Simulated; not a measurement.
Consider Si.

```
Si
1.0
    13.83934    0.00000   -0.00001
     0.00000    3.85065    0.00000
    -0.74746    0.00000    6.29112
Si
16
Direct
  0.05562 0.00000 0.87408
  0.55562 0.50000 0.87408
  0.44438 0.50000 0.12592
  0.94438 0.00000 0.12592
  0.05900 0.50000 0.65354
  0.55900 0.00000 0.65354
  0.44100 0.00000 0.34646
  0.94100 0.50000 0.34646
  0.21283 0.00000 0.05731
  0.71283 0.50000 0.05731
  0.28717 0.50000 0.94269
  0.78717 0.00000 0.94269
  0.22709 0.50000 0.58547
  0.72709 0.00000 0.58547
  0.27291 0.00000 0.41453
  0.77291 0.50000 0.41453
```

Space group C2/m; a cell that goes back to a database of computed crystals (as listed there, or changed since), not necessarily the ambient phase; started from the database structure prototype, which need not be the ambient phase.

These are results of DFT, PBE, plane waves, PAW, not measurements.

What will maps of the valence pseudo-density and electron localisation function show?

Si–Si (2.38 Å): ρ is about 0.55 e/Å³ halfway; the ELF peaks at about 0.95 between the atoms (localised, covalent bonding).

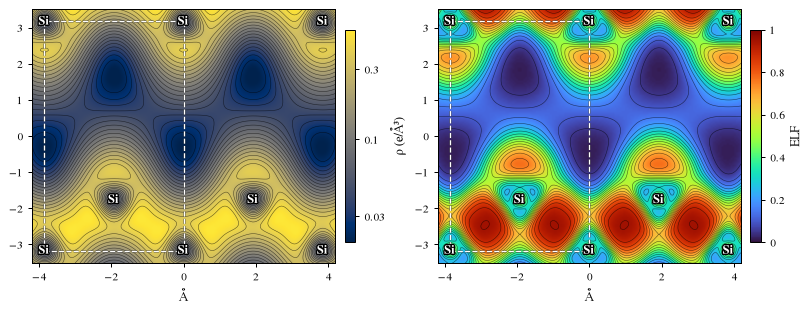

Computed valence pseudo-density and electron localisation function on the (100) plane of the conventional cell, in this order. 

Run time: the PBE band structure behind this (8 atoms in its input) needed 15 s on 4 threads of AMD EPYC (Zen 3), with a peak memory of 0.66 GiB. Command: `dft run input.yaml --threads 4 --pin off --max-ram 5529MiB --backend cpu --events-out ev --progress --plain --runs-dir out`. The host was shared with other jobs. The program was a development build.
